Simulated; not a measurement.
```yaml
crystal:
  lattice:
    - [-5.50512, -5.50512, 5.50512]
    - [5.50512, -5.50512, -5.50512]
    - [5.50512, 5.50512, 5.50512]
  atoms:
    - { symbol: Dy, position: [0.24937, 0.49992, 0.25023] }
    - { symbol: Ga, position: [0.99637, 0.49979, 0.50471] }
    - { symbol: Ga, position: [0.50412, 0.24654, 0.25017] }
    - { symbol: Ga, position: [0.24971, 0.24642, 0.50469] }
    - { symbol: Ga, position: [0.99522, 0.24529, 0.74244] }
    - { symbol: Ga, position: [0.74965, 0.49983, 0.75026] }
    - { symbol: Ga, position: [0.50418, 0.49982, 0.99684] }
    - { symbol: Ga, position: [0.99642, 0.75441, 0.25020] }
    - { symbol: Ga, position: [0.74964, 0.99986, 0.25023] }
    - { symbol: Ga, position: [0.50315, 0.00785, 0.50360] }
    - { symbol: Ga, position: [0.24959, 0.99969, 0.75014] }
    - { symbol: Ga, position: [0.99514, 0.99180, 0.99559] }
    - { symbol: Ga, position: [0.74187, 0.24524, 0.99563] }
    - { symbol: Ga, position: [0.75742, 0.75309, 0.50345] }
    - { symbol: Ga, position: [0.50310, 0.75319, 0.75807] }
    - { symbol: Ga, position: [0.24976, 0.75434, 0.99692] }
    - { symbol: P, position: [0.24989, 0.77632, 0.25038] }
    - { symbol: P, position: [0.00383, 0.75139, 0.50178] }
    - { symbol: P, position: [0.52547, 0.49980, 0.25007] }
    - { symbol: P, position: [0.24977, 0.49980, 0.52644] }
    - { symbol: P, position: [0.99802, 0.49982, 0.75282] }
    - { symbol: P, position: [0.74708, 0.74548, 0.74755] }
    - { symbol: P, position: [0.50139, 0.75150, 0.00443] }
    - { symbol: P, position: [0.99796, 0.00241, 0.25017] }
    - { symbol: P, position: [0.75221, 0.24819, 0.25018] }
    - { symbol: P, position: [0.50143, 0.25418, 0.50191] }
    - { symbol: P, position: [0.24970, 0.24809, 0.75275] }
    - { symbol: P, position: [0.97355, 0.22343, 0.97403] }
    - { symbol: P, position: [0.75231, 0.49982, 0.99860] }
    - { symbol: P, position: [0.74716, 0.99728, 0.49599] }
    - { symbol: P, position: [0.49540, 0.99721, 0.74756] }
    - { symbol: P, position: [0.24969, 0.00235, 0.99852] }
```

The SCF solution may not be the lowest one; Hubbard U of 6 eV on Dy f only; spin-polarised.

All numbers below come from an electronic-structure code, DFT PBE+U, scalar-relativistic, plane waves, PAW.

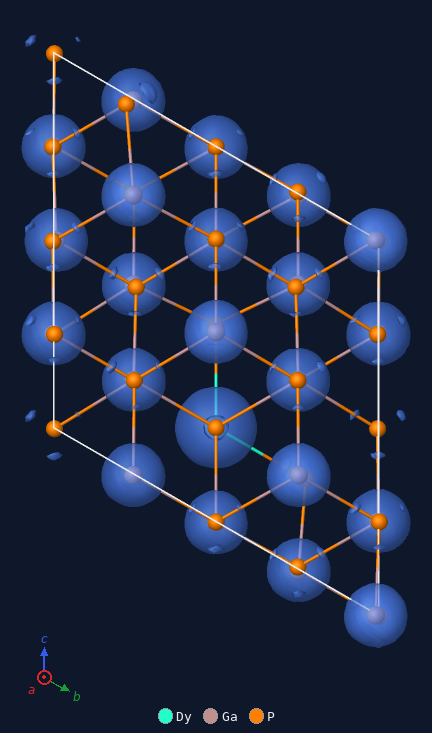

DyGa$_{15}$P$_{16}$ (cell with a defect). Isosurface of the valence charge density (pseudo) at 0.8 e/Å³ (blue), seen along the a axis. Sticks mark near contacts.

The density is the valence pseudo-density of a PAW calculation; it isn't the true density close to the nuclei.

How is the density connected at this value?

Answer. At this value the density breaks into separate islands; it holds about 55 % of the electrons treated as valence (semicore included). It bridges none of the near contacts. It is pinched off along the shortest Ga–P (2.35 Å) and Dy–P (2.63 Å) contacts. On the grid the lowest density along these lines, outside the cores, is 0.5 e/Å³ (Ga–P, 2.35 Å) and 0.44 e/Å³ (Dy–P, 2.63 Å).

How are the moments arranged in this solution?

Answer. A single local moment; site moments Dy: +5.0 μB in one cell of 32 atoms.

Cost: the PBE+U relaxation behind this (32 atoms in its input) took 12 min of wall time on 8 threads of Intel Xeon at 2.7 GHz, with a peak memory of 4.4 GiB. Launch command: `dft run input.yaml --threads 8 --pin off --max-ram 14336MiB --backend cpu --events-out ev --progress --plain --runs-dir out`. The host was shared, so the time is rough. The program was a development build.
